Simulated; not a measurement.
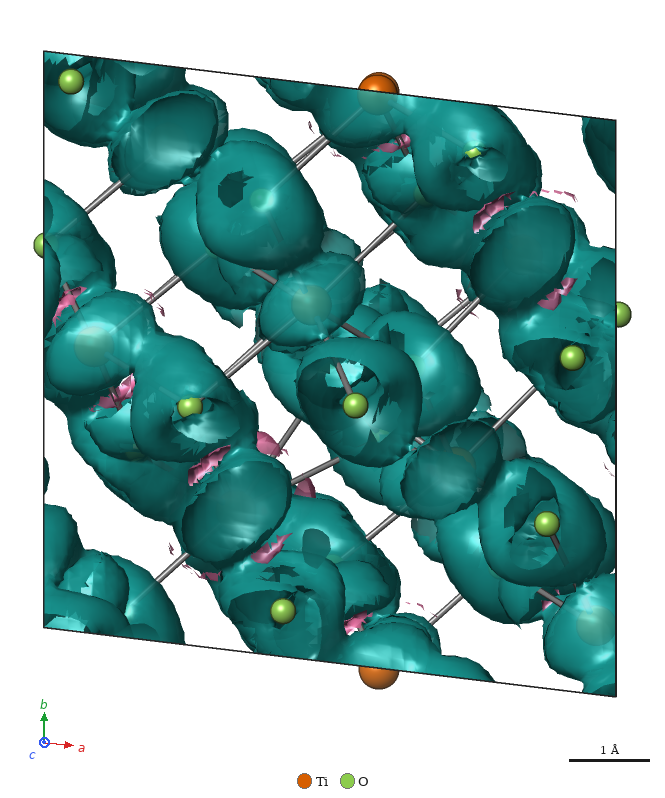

Interstitial O in TiO2 (48-site supercell, charge −1 at the neutral defect's positions). Change of density from the neutral defect, for each electron added, positive where density is gained: teal surfaces at +0.002 and pink ones at −0.002 1/Å³, in the supercell (defect at the centre) seen along the c axis (the regions close to the nuclei are left out). Cores are masked to 1.0 Å (Ti) and 0.6 Å (O).

Host space group C2/c; k mesh 2×2×1, Gaussian smearing of 0.05 eV; spin-polarised; the charge is compensated by a uniform background, with no correction for the cell's size. The O atom has relaxed 1.3 Å away from where it was put; distances are from its end position. The host cell comes from a database of computed structures, not from a measurement. Periodic copies of the defect are only 7.7 Å apart, so its states may overlap. The defect started at one place with small seeded moments; other sites and spin states weren't tried.

Method: DFT PBE, scalar-relativistic, plane waves, PAW.

Core electrons are frozen (PAW), so the fields are smoothed inside the atomic spheres.

Where does the charge come from or go?

Answer. The map is the change of the whole density, so it holds the host's screening as well as the carrier: under 10 % of it stands above the even share that like atoms far from the site hold, and under 10 % lies on the two atoms within 1.7 Å of the site, out of 49. Shares are sums over atomic cells sized by the Bader volumes. Neither charge state keeps a moment in this calculation; in the one with an odd electron count both spins share partly filled bands, which isn't shown to be the ground state. The charged cell has no gap at its Fermi level and the moment changes by less than the charge: the charge is exchanged largely with partly filled bands or levels, so in this small cell it isn't a clean charge state of the defect, whatever the isolated defect does.

Timing: 4 timed runs behind this (inputs of 48 to 49 atoms) needed 7.2 s to 6.6 min of wall time each, on 4 threads of Arm Neoverse V1. Launch command: `dft run input.yaml --threads 4 --pin off --max-ram 10240MiB --backend cpu --events-out ev --progress --plain --runs-dir out`. The machines were shared, and the program was a development build.
